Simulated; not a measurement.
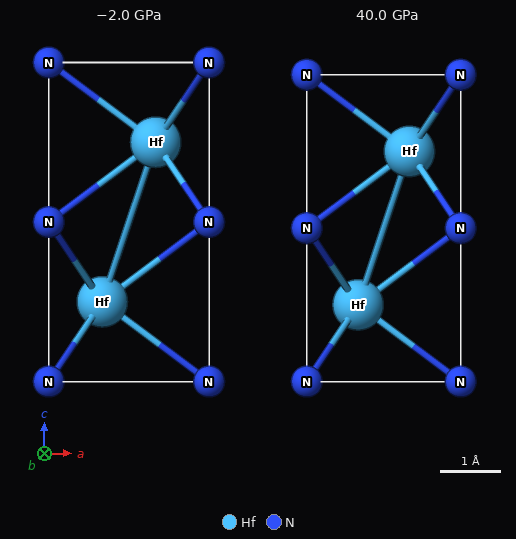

A crystal of HfN (set up in P6_3/mmc), relaxed (cell and atoms) at several target pressures. The picture shows the first and the last member. A ball-and-stick model of the cell of the calculation, seen along the b axis.

Computed with an electronic-structure code: DFT PBEsol, scalar-relativistic, plane waves, PAW. Settings: plane-wave cutoff 420 eV; k-point mesh 18 × 18 × 8; occupations gaussian; smearing width 0.1 eV; no spin polarisation; cell and atoms relaxed; force threshold 0.008 eV/Å.

| pressure (GPa) | volume (Å³/atom) | a (Å) | c (Å) |
| --- | --- | --- | --- |
| −2.0 | 11.502 | 3.135 | 5.404 |
| 0.0 | 11.418 | 3.128 | 5.391 |
| 2.0 | 11.334 | 3.120 | 5.378 |
| 5.0 | 11.220 | 3.109 | 5.360 |
| 10.0 | 11.042 | 3.093 | 5.332 |
| 20.0 | ? | ? | ? |
| 40.0 | 10.195 | 3.010 | 5.197 |

Q: Fill in the missing row.

A: Murnaghan's form V = V₀(1 + B′P/B₀)^(−1/B′), with V₀ = 11.418 Å³ from the row at zero pressure, fits the other rows with B₀ = 277 GPa and B′ = 4.11 (largest miss 0.003 Å³). At 20.0 GPa it gives 11.418 × (1 + 4.11 × 20.0/277)^(−1/4.11) = 10.718 Å³ per atom. The calculation gives 10.722 Å³/atom (a = 3.062 Å, c = 5.281 Å). The estimate is 0.004 Å³/atom too low. From the first member to the last: Hf–Hf 3.252 → 3.126 Å, Hf–Hf 3.135 → 3.010 Å, Hf–N 2.259 → 2.170 Å.

The whole series:

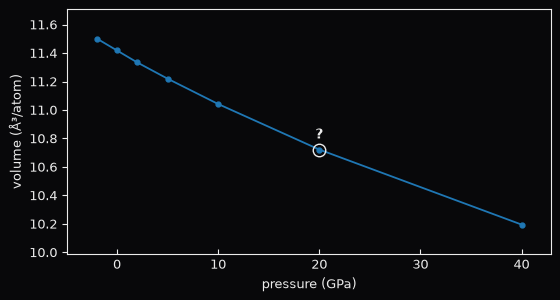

Whether another phase lies lower wasn't checked.

Time and hardware: 7 of the runs behind this (inputs of 4 atoms) needed 32 to 99 s of wall time each (median 67 s), on one thread of Arm Neoverse V2 or Intel Xeon Platinum 8259CL (Skylake/Cascade Lake). For example: PBEsol cell relaxation, 99 s. Launch command of the longest: `dft run input.yaml --threads 1 --pin off --max-ram 3072MiB --backend cpu --events-out ev --progress --plain --runs-dir out`. The hosts were shared with other jobs. The program was a development build.
